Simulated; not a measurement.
The calculation's input:

```
crystal:
  lattice:
    - [-4.8271903401, 4.8271903401, 0.0]
    - [-4.8271903401, -4.8271903401, 0.0]
    - [4.8271903401, 0.0, 6.4763045079]
  atoms:
    - { symbol: Sn, position: [0.625, 0.125, 0.25] }
    - { symbol: Sn, position: [0.875, 0.375, 0.75] }
    - { symbol: Sn, position: [0.125, 0.625, 0.25] }
    - { symbol: Sn, position: [0.375, 0.875, 0.75] }
    - { symbol: Sn, position: [0.0, 1.0, 0.0] }
    - { symbol: Sn, position: [0.25, 0.25, 0.5] }
    - { symbol: Sn, position: [0.5, 0.5, 0.0] }
    - { symbol: Sn, position: [0.75, 0.75, 0.5] }
    - { symbol: O, position: [0.9315765235, 0.125, 0.25] }
    - { symbol: O, position: [0.1815765235, 0.375, 0.75] }
    - { symbol: O, position: [0.4315765235, 0.625, 0.25] }
    - { symbol: O, position: [0.6815765235, 0.875, 0.75] }
    - { symbol: O, position: [0.3184234765, 0.125, 0.25] }
    - { symbol: O, position: [0.5684234765, 0.375, 0.75] }
    - { symbol: O, position: [0.8184234765, 0.625, 0.25] }
    - { symbol: O, position: [0.0684234765, 0.875, 0.75] }
    - { symbol: O, position: [0.5, 0.1934234765, 0.0] }
    - { symbol: O, position: [0.75, 0.4434234765, 0.5] }
    - { symbol: O, position: [0.0, 0.6934234765, 0.0] }
    - { symbol: O, position: [0.25, 0.9434234765, 0.5] }
    - { symbol: O, position: [0.5, 0.8065765235, 0.0] }
    - { symbol: O, position: [0.75, 0.0565765235, 0.5] }
    - { symbol: O, position: [0.0, 0.3065765235, 0.0] }
    - { symbol: O, position: [0.25, 0.5565765235, 0.5] }
basis:
  ecutwfc: 420
  xc_grid: 2
kpoints:
  mp_grid: { grid: [3, 3, 3], shift: [0.0, 0.0, 0.0] }
hamiltonian:
  xc: pbe
scf:
  occupations: { method: gaussian, width: 0.02 }
output:
  forces: true
  stress: true
  eigenvalues: true
  write_density: true
  write_potential: true
  elf: true
  volumetric_format: npy
```

Launched as:

```sh
dft run input.yaml --threads 8 --pin off --max-ram 16384MiB --backend cpu --events-out ev --progress --plain --runs-dir out
```

Space group P4₂/mnm; a cell that goes back to a database of computed crystals (as listed there, or changed since), not necessarily the ambient phase.

Level of theory: DFT PBE, scalar-relativistic, plane waves, PAW.

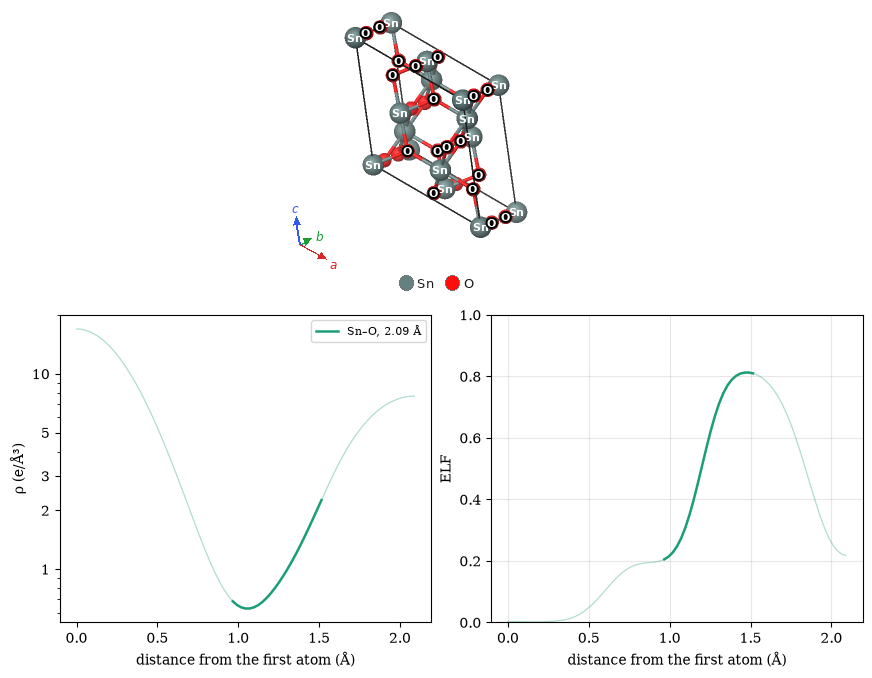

SnO2. Valence electron density and ELF along straight lines between neighbouring atoms. Thin, pale parts lie inside the atomic spheres. The structure is drawn too.

The density is the valence pseudo-density of a PAW calculation; it isn't the true density close to the nuclei.

What can be read from the curves?

Answer. Sn–O (2.09 Å): ρ at the midpoint is about 0.63 e/Å³; the ELF peaks at about 0.80 in the valence shell of O, 0.6 Å from its nucleus, and is about 0.25 at the midpoint: no shared electron pair shows on this line.

Cost: the PBE single point behind this (24 atoms in its input) took 2.5 s on 8 threads of Arm Neoverse V2, with a peak memory of 1.3 GiB. The host was shared with other jobs. The program was a development build.
